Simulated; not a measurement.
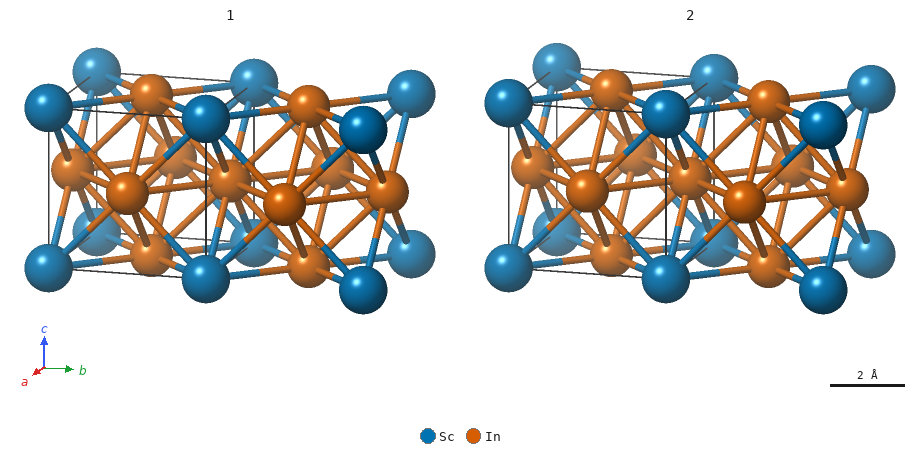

Two geometries of solid ScIn$_{3}$ (set up in Pm-3m): one is the relaxed structure, the other was perturbed away from it. Style: ball-and-stick. Shown: the cell of the calculation, repeated 1 × 2 × 1 with one cell outlined, slightly off an axis.

Method: DFT r2SCAN, scalar-relativistic, plane waves, PAW. Set-up: plane-wave cutoff 500 eV; k-point mesh 12 × 12 × 12; occupations gaussian; smearing width 0.1 eV; no spin polarisation.

**Which is the distorted one, and what does the distortion cost?**

Structure 2 is the perturbed one. Strain along c alone, +3.0 %, is applied. Symmetry leaves the atoms no freedom, so this is a single point. Energy change: +7.4 meV per atom. The pressure goes from −0.1 to −1.9 GPa. The principal stresses (compression positive) are −3.1 GPa along c and −1.2 GPa across it. All forces vanish by symmetry. Among the bonded contacts that change: In–Sc 3.177 → 3.177 to 3.225 Å, In–In 3.177 → 3.177 to 3.225 Å. The space group (tolerance 0.01 Å) goes from Pm-3m (No. 221) to P4/mmm (No. 123).

Timing: of two of the runs behind this (r2SCAN single point; inputs of 4 atoms), the shorter needed 26 s of wall time and the longer 71 s, on one thread of Arm Neoverse V2. The hosts were shared, and the program was a development build.
